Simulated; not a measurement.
System: C, space group Im-3m (No. 229).

The given structure:
```yaml
crystal:
  lattice:
    - [-2.41040, 2.41040, 2.41040]
    - [2.41040, -2.41040, 2.41040]
    - [2.41040, 2.41040, -2.41040]
  atoms:
    - { symbol: C, position: [0.32547, 0.00000, 0.00000] }
    - { symbol: C, position: [0.67453, 0.67453, 0.67453] }
    - { symbol: C, position: [0.00000, 0.32547, 0.00000] }
    - { symbol: C, position: [0.00000, 0.00000, 0.32547] }
    - { symbol: C, position: [0.00000, 0.67453, 0.00000] }
    - { symbol: C, position: [0.32547, 0.32547, 0.32547] }
    - { symbol: C, position: [0.67453, 0.00000, 0.00000] }
    - { symbol: C, position: [0.00000, 0.00000, 0.67453] }
```

How it was computed, with an electronic-structure code: homogeneous strain of a crystal along one Voigt pattern with engineering shear, fractional coordinates fixed, by plane-wave density functional theory with PAW datasets, free energies less that of the undisturbed cell, pressure positive in compression; scalar-relativistic. Level: LDA, no spin polarisation.

- wave cutoff: 420 eV
- k mesh: 8×8×8
- occupations: Gaussian
- smearing width: 0.05 eV
- k shift: (0, 0, 0) (mesh steps)
- start: relaxed
- strain pattern: (0, 0, 0, 1, 0, 0) (xx yy zz yz xz xy with engineering shear)

The points at strain −0.03, −0.01, 0.02 and 0.04 follow from computed ones by symmetry.

Predict the energy change, tensile stress summed over the strain pattern and pressure against strain. The strain takes the values −0.040, −0.030, −0.020, −0.010, 0.000, 0.005, 0.010, 0.015, 0.020, 0.025, 0.030, 0.035, 0.040.

The energy change is 10.35 meV/atom at strain −0.040 and 10.35 meV/atom at 0.040; the lowest computed point is at strain 0.000 (0.00 meV/atom), in a single well. The tensile stress summed over the strain pattern rises from −11.8 GPa at strain −0.040 to 11.8 GPa at 0.040, and changes sign near 0.000. The pressure goes from 0.140 GPa at strain −0.040 to 0.140 GPa at 0.040, not monotonically, with a low of −0.002 GPa at 0.000. The slope of stress against strain at the start, which at zero pressure is the clamped-ion constant C44, is 297 GPa.

| strain | energy change (meV/atom) | tensile stress summed over the strain pattern (GPa) | pressure (GPa) |
| --- | --- | --- | --- |
| −0.040 | 10.35 | −11.8 | 0.140 |
| −0.030 | 5.80 | −8.9 | 0.082 |
| −0.020 | 2.58 | −5.9 | 0.037 |
| −0.010 | 0.64 | −3.0 | 0.007 |
| 0.000 | 0.00 | 0.0 | −0.002 |
| 0.005 | 0.15 | 1.5 | 0.001 |
| 0.010 | 0.64 | 3.0 | 0.007 |
| 0.015 | 1.44 | 4.5 | 0.020 |
| 0.020 | 2.58 | 5.9 | 0.037 |
| 0.025 | 4.02 | 7.4 | 0.058 |
| 0.030 | 5.80 | 8.9 | 0.082 |
| 0.035 | 7.91 | 10.4 | 0.110 |
| 0.040 | 10.35 | 11.8 | 0.140 |

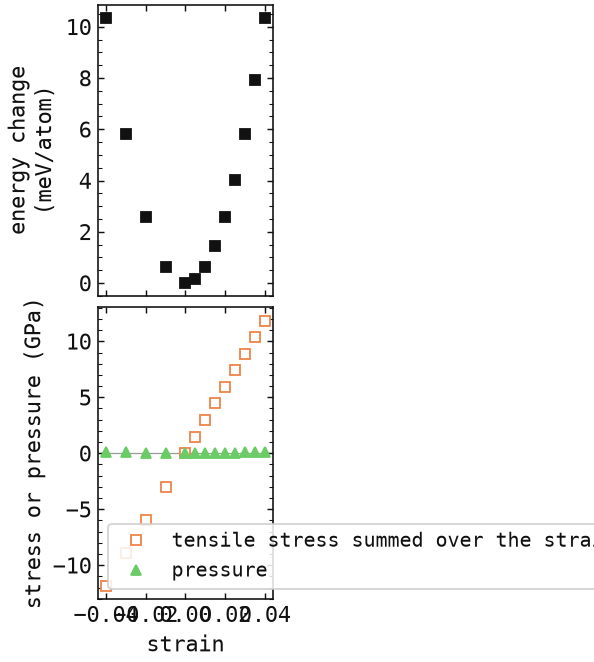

Cost: 9 of the runs behind this (LDA single point; inputs of 8 atoms) needed 3.3 to 3.7 s of wall time each (median 3.4 s), on 2 threads of Arm Neoverse V1 or Intel Xeon at 2.5 GHz (Skylake/Cascade Lake). Launch command: `dft run input.yaml --threads 2 --pin off --max-ram 5120MiB --backend cpu --events-out ev --progress --plain --runs-dir out`. The hosts were shared with other jobs. The program was a development build.
